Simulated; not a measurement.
# Two runs on Ti

System: Ti (Fm-3m, 1 atom in the cell).
Method of the first run: Kohn-Sham DFT of a periodic cell, PBE0, built-in PAW, no spin polarisation.

The structure derives from an entry of the Crystallography Open Database. Text and figures count atoms from 1; the logs count them from 0 in places.

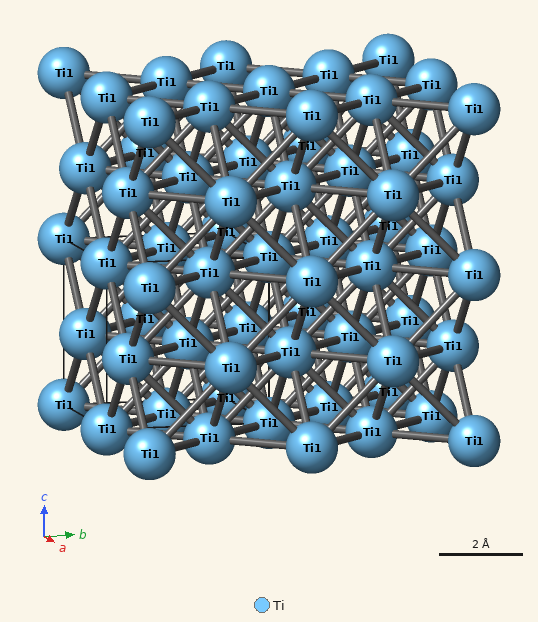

The structure (ball-and-stick view of the cell 4 times as large as that of the calculation, set on its symmetry axes, repeated 2 × 2 × 2, seen slightly off an axis; atoms are numbered from 1 in the order of the input).

Input, the first run:
```yaml
crystal:
  lattice:
    - [0.0, 2.0434441004, 2.0434441004]
    - [2.0434441004, 0.0, 2.0434441004]
    - [2.0434441004, 2.0434441004, 0.0]
  atoms:
    - { symbol: Ti, position: [0.0, 0.0, 0.0] }
hamiltonian:
  xc: pbe0
  pseudopotentials: { kind: paw }
kpoints:
  mp_grid: { grid: [6, 6, 6] }
scf:
  occupations: { method: fermi_dirac, width: 0.05 }
output:
  forces: true
  stress: true
  eigenvalues: true
```

Hardware: 1 × NVIDIA H100 80GB HBM3, 2 threads of AMD EPYC (Zen 3), 288 GiB of memory available, shared host.

Output, shortened to warnings, some set-up lines, iterations and results (the first run):
```
Warning: output.stress: scf.convergence.dr2_threshold = 1e-7 eV (the SCF's general default) is looser than the 1e-10 eV advised for a printed stress (1e-10 eV for each atom of the cell: 1). What an SCF threshold leaves in a stress goes as its square root, and in the free energy as the threshold itself, and one threshold admits the most on a small cell: of the crystals measured, under no hybrid …
Warning: output.stress: scf.exx.energy_threshold = 1e-6 eV is looser than the 1e-8 eV advised for a stress under a hybrid functional (1e-8 eV for each atom of the cell: 1). Every SCF of the exchange loop can meet its threshold on dr2 while the loop round them stops early: no threshold on dr2 bounds what that leaves in the stress. Set scf.exx.energy_threshold to 1e-8 eV or tighter. The threshold …
Basis set: ecut = 420 eV, 331 PW (Γ), exchange–correlation on 40×40×40 points (8 copies of the dense FFT grid, shifted against one another)
Symmetry: 48 space group operations
k-points: 16 of 216
Initial density: superposition of atomic densities (neutral atoms: chi_scale 0, normalization atom), corrected by the library's trained network
[...]
SCF iter   1: F=—  HF=-2499.611821 eV  |F-HF|=—  |Δ(HF+E_count)|=         —  Δρ=3.67e-3  dr2=1.55e-3  ethr=1.77e-3  ⟨swp⟩=4.6  Hψ=576  notcnv=0
SCF iter   2: F=—  HF=-2499.611912 eV  |F-HF|=—  |Δ(HF+E_count)|=   9.07e-5  Δρ=1.70e-3  dr2=1.63e-4  ethr=1.29e-5  ⟨swp⟩=3.9  Hψ=489  notcnv=0
SCF iter   3: F=—  HF=-2499.611964 eV  |F-HF|=—  |Δ(HF+E_count)|=   5.20e-5  Δρ=7.82e-4  dr2=3.34e-5  ethr=1.36e-6  ⟨swp⟩=3.3  Hψ=289  notcnv=0
SCF iter   4: F=—  HF=-2499.611995 eV  |F-HF|=—  |Δ(HF+E_count)|=   3.10e-5  Δρ=4.76e-5  dr2=9.69e-8  ethr=9.17e-10  ⟨swp⟩=3.9  Hψ=646  notcnv=0
SCF iter   5: F=—  HF=-2499.611995 eV  |F-HF|=—  |Δ(HF+E_count)|=   1.55e-7  Δρ=6.44e-6  dr2=7.02e-9  ethr=8.08e-10  ⟨swp⟩=3.0  Hψ=338  notcnv=0
[... 18 lines ...]
SCF iter   6: F=—  HF=-2499.088309 eV  |F-HF|=—  |Δ(HF+E_count)|=   5.21e-6  Δρ=3.42e-5  dr2=3.67e-7  ethr=3.60e-11  ⟨swp⟩=4.4  Hψ=459  notcnv=0
SCF iter   7: F=—  HF=-2499.088309 eV  |F-HF|=—  |Δ(HF+E_count)|=   4.07e-8  Δρ=4.88e-6  dr2=2.42e-7  ethr=3.60e-11  ⟨swp⟩=3.8  Hψ=389  notcnv=0
SCF iter   8: F=—  HF=-2499.088310 eV  |F-HF|=—  |Δ(HF+E_count)|=   7.59e-7  Δρ=1.33e-5  dr2=5.67e-8  ethr=3.60e-11  ⟨swp⟩=3.8  Hψ=375  notcnv=0
SCF iter   9: F=-2499.088310 eV  HF=-2499.088310 eV  |F-HF|=2.35e-9  |Δ(HF+E_count)|=   1.09e-7  Δρ=6.40e-6  dr2=8.59e-9  ethr=3.60e-11  ⟨swp⟩=3.9  Hψ=398  notcnv=0
SCF 4 converged in 9 iterations: F = -2499.088310 eV  dr2 = 8.59e-9
  Residual-converged pass: ⟨swp⟩=2.0  Hψ=238  notcnv=0  max |occ|·‖R‖ = 2.2e-6 eV (tolerance 2.4e-6 eV)  dr2=8.59e-9  dr2_onsite=8.75e-10  max |Δocc| = 1.4e-12
hybrid outer 3: dexx = +8.115e-5 eV, tail = 7.18e-8 eV, Δε = 3.09e-2 eV (about 6.00e-4 eV left of the loop's levels)
hybrid SCF converged: 3 outer / 18 inner (+6 warm-up), last move |dexx| = 8.11e-5 eV, tail = 7.18e-8 eV
Stability not checked: this state was not tested for a lower state beside it, because the functional holds exact exchange (a hybrid, or Hartree-Fock), whose exchange loop this test does not read (fock_operator; see scf.lower_state_search)
Free energy (F): -2499.088311 eV
Frozen-core exchange: fock
Harris-Foulkes:  -2499.088311 eV  (|F-HF|=2.35e-9)
Internal energy: -2499.082376 eV  (E = F + TS)
E sigma→0 (E₀):  -2499.085344 eV
Entropy (-TS):   -0.005934 eV (-5.934 meV/atom)
Fermi energy:    13.408678 eV
--- Per-component energies (eV) ---
  E_band       = -189.273308
  E_kinetic    = 272.254925
  E_local      = -793.058250  (includes V_loc(G=0)·N_el)
  E_nonlocal   = 4.981739
  E_hartree    = 323.785312
  E_xc         = -75.776030
  E_vxc        = -94.687057  (∫ρ·V_xc dr)
  E_exx        = -44.015004  (= α·E_x^exact, valence–valence)
  E_paw        = -1023.985626  (= ΣΔE_a)
  E_vpaw       = -138.304399  (= ΣTr[D̂ρ^β])
  E_aug_tail   = 0.000108  (compensation charges beyond the density's cutoff)
  E_ewald      = -1163.102031
  E_core_change = -0.167520  (= ΣΔE_core)
  E_smearing   = -0.005934  (= −TS)
  E_closure    = -0.000000  (closes the sum)
  Σ components = -2499.088311   (vs F -2499.088311, Δ=-4.55e-13)
--- Forces (eV/Å), atoms counted from 1 ---
  atom   1  Ti     0.00000000    -0.00000000     0.00000000
  max |Σ_I F_I| component: 7.89e-30 eV/Å
--- Stress (GPa, compression-positive) ---
        1.149333      -0.000000       0.000000
        0.000000       1.149333       0.000000
        0.000000       0.000000       1.149333
  P = ⅓ Tr σ = 1.1493 GPa (11.493 kbar)
```

The second run used a changed input.

The two runs side by side:

```tsv
quantity	the first run	the second run
outcome	converged	converged
free energy per atom (eV)	−2499.0883	−2498.8887
energy per atom, smearing taken to zero (eV)	−2499.0853	−2498.8836
gap on the mesh (eV)	0.00	0.00
pressure (GPa)	1.15	1.58
largest force (eV/Å)	0.000	0.000
SCF iterations	24	15
irreducible k-points	16	16
plane waves at Γ	331	331
wall time (shared host)	5.9 s	5.9 s
```

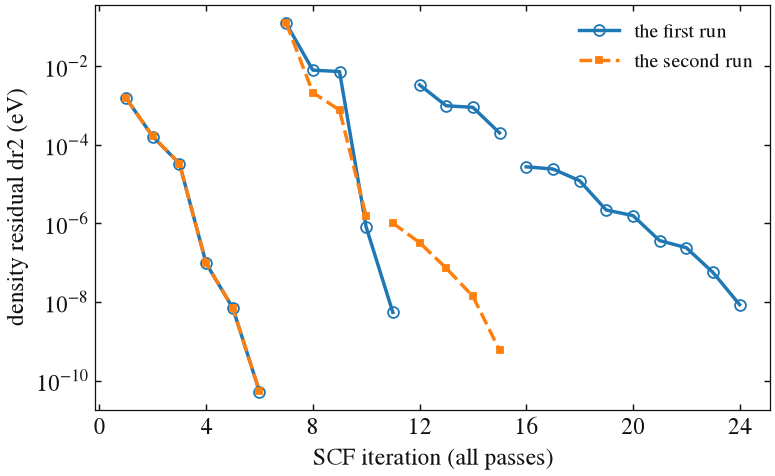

Convergence of the two runs: density residual dr2 against the SCF iteration. A break in a curve parts two SCF passes. The first run takes 24 iterations in all, and the second run takes 15.

What was changed in the input?

The change (lines with − go, lines with + come):
```diff
-  xc: pbe0
+  xc: hse06
```

The total energies belong to different methods, so their difference says nothing on which is more stable or more accurate. The pressure goes from 1.15 to 1.58 GPa. The functional changes from PBE0 to HSE06. The SCF takes 15 iterations against 24.

Output, shortened to warnings, some set-up lines, iterations and results (the second run):
```
Warning: output.stress: scf.convergence.dr2_threshold = 1e-7 eV (the SCF's general default) is looser than the 1e-10 eV advised for a printed stress (1e-10 eV for each atom of the cell: 1). What an SCF threshold leaves in a stress goes as its square root, and in the free energy as the threshold itself, and one threshold admits the most on a small cell: of the crystals measured, under no hybrid …
Warning: output.stress: scf.exx.energy_threshold = 1e-6 eV is looser than the 1e-8 eV advised for a stress under a hybrid functional (1e-8 eV for each atom of the cell: 1). Every SCF of the exchange loop can meet its threshold on dr2 while the loop round them stops early: no threshold on dr2 bounds what that leaves in the stress. Set scf.exx.energy_threshold to 1e-8 eV or tighter. The threshold …
Basis set: ecut = 420 eV, 331 PW (Γ), exchange–correlation on 40×40×40 points (8 copies of the dense FFT grid, shifted against one another)
Symmetry: 48 space group operations
k-points: 16 of 216
Initial density: superposition of atomic densities (neutral atoms: chi_scale 0, normalization atom), corrected by the library's trained network
[...]
SCF iter   1: F=—  HF=-2499.612008 eV  |F-HF|=—  |Δ(HF+E_count)|=         —  Δρ=3.67e-3  dr2=1.56e-3  ethr=1.77e-3  ⟨swp⟩=4.6  Hψ=576  notcnv=0
SCF iter   2: F=—  HF=-2499.612095 eV  |F-HF|=—  |Δ(HF+E_count)|=   8.70e-5  Δρ=1.70e-3  dr2=1.64e-4  ethr=1.30e-5  ⟨swp⟩=3.9  Hψ=489  notcnv=0
SCF iter   3: F=—  HF=-2499.612146 eV  |F-HF|=—  |Δ(HF+E_count)|=   5.15e-5  Δρ=7.83e-4  dr2=3.35e-5  ethr=1.36e-6  ⟨swp⟩=3.3  Hψ=289  notcnv=0
SCF iter   4: F=—  HF=-2499.612177 eV  |F-HF|=—  |Δ(HF+E_count)|=   3.10e-5  Δρ=4.77e-5  dr2=9.73e-8  ethr=9.20e-10  ⟨swp⟩=3.9  Hψ=647  notcnv=0
SCF iter   5: F=—  HF=-2499.612178 eV  |F-HF|=—  |Δ(HF+E_count)|=   1.56e-7  Δρ=6.45e-6  dr2=7.05e-9  ethr=8.11e-10  ⟨swp⟩=3.0  Hψ=338  notcnv=0
[... 8 lines ...]
SCF iter   2: F=—  HF=-2498.888694 eV  |F-HF|=—  |Δ(HF+E_count)|=   1.52e-6  Δρ=5.71e-5  dr2=3.27e-7  ethr=7.90e-9  ⟨swp⟩=3.9  Hψ=338  notcnv=0
SCF iter   3: F=—  HF=-2498.888694 eV  |F-HF|=—  |Δ(HF+E_count)|=   8.69e-8  Δρ=2.81e-5  dr2=7.30e-8  ethr=2.58e-9  ⟨swp⟩=2.7  Hψ=279  notcnv=0
SCF iter   4: F=—  HF=-2498.888694 eV  |F-HF|=—  |Δ(HF+E_count)|=   2.56e-9  Δρ=8.95e-6  dr2=1.40e-8  ethr=6.07e-10  ⟨swp⟩=3.0  Hψ=319  notcnv=0
SCF iter   5: F=-2498.888694 eV  HF=-2498.888694 eV  |F-HF|=3.47e-10  |Δ(HF+E_count)|=   6.51e-9  Δρ=1.85e-6  dr2=5.90e-10  ethr=1.13e-10  ⟨swp⟩=3.2  Hψ=400  notcnv=0
SCF 3 converged in 5 iterations: F = -2498.888694 eV  dr2 = 5.90e-10
  Residual-converged pass: ⟨swp⟩=2.8  Hψ=266  notcnv=0  max |occ|·‖R‖ = 2.4e-6 eV (tolerance 2.4e-6 eV)  dr2=5.46e-10  dr2_onsite=5.95e-11  max |Δocc| = 9.4e-12
hybrid outer 2: dexx = +1.506e-6 eV, tail = 1.94e-8 eV, Δε = 4.03e-3 eV (about 8.03e-5 eV left of the loop's levels)
hybrid SCF converged: 2 outer / 9 inner (+6 warm-up), last move |dexx| = 1.51e-6 eV, tail = 1.94e-8 eV
Stability not checked: this state was not tested for a lower state beside it, because the functional holds exact exchange (a hybrid, or Hartree-Fock), whose exchange loop this test does not read (fock_operator; see scf.lower_state_search)
Free energy (F): -2498.888694 eV
Frozen-core exchange: fock
Harris-Foulkes:  -2498.888694 eV  (|F-HF|=3.47e-10)
Internal energy: -2498.878537 eV  (E = F + TS)
E sigma→0 (E₀):  -2498.883615 eV
Entropy (-TS):   -0.010157 eV (-10.157 meV/atom)
Fermi energy:    13.546696 eV
--- Per-component energies (eV) ---
  E_band       = -184.265863
  E_kinetic    = 272.279610
  E_local      = -793.287631  (includes V_loc(G=0)·N_el)
  E_nonlocal   = 5.010802
  E_hartree    = 323.993549
  E_xc         = -79.017951
  E_vxc        = -97.891016  (∫ρ·V_xc dr)
  E_exx        = -39.114963  (= α·E_x^exact, valence–valence)
  E_paw        = -1025.468092  (= ΣΔE_a)
  E_vpaw       = -140.135628  (= ΣTr[D̂ρ^β])
  E_aug_tail   = 0.000108  (compensation charges beyond the density's cutoff)
  E_ewald      = -1163.102031
  E_core_change = -0.171938  (= ΣΔE_core)
  E_smearing   = -0.010157  (= −TS)
  E_closure    = 0.000001  (closes the sum)
  Σ components = -2498.888694   (vs F -2498.888694, Δ=0.00e0)
--- Forces (eV/Å), atoms counted from 1 ---
  atom   1  Ti     0.00000000    -0.00000000     0.00000000
  max |Σ_I F_I| component: 3.53e-28 eV/Å
--- Stress (GPa, compression-positive) ---
        1.584983       0.000000       0.000000
       -0.000000       1.584983       0.000000
        0.000000       0.000000       1.584983
  P = ⅓ Tr σ = 1.5850 GPa (15.850 kbar)
```

For both runs: Warnings: the exchange loop's threshold is looser than advised for the stress; the SCF threshold is looser than advised for the printed stress.
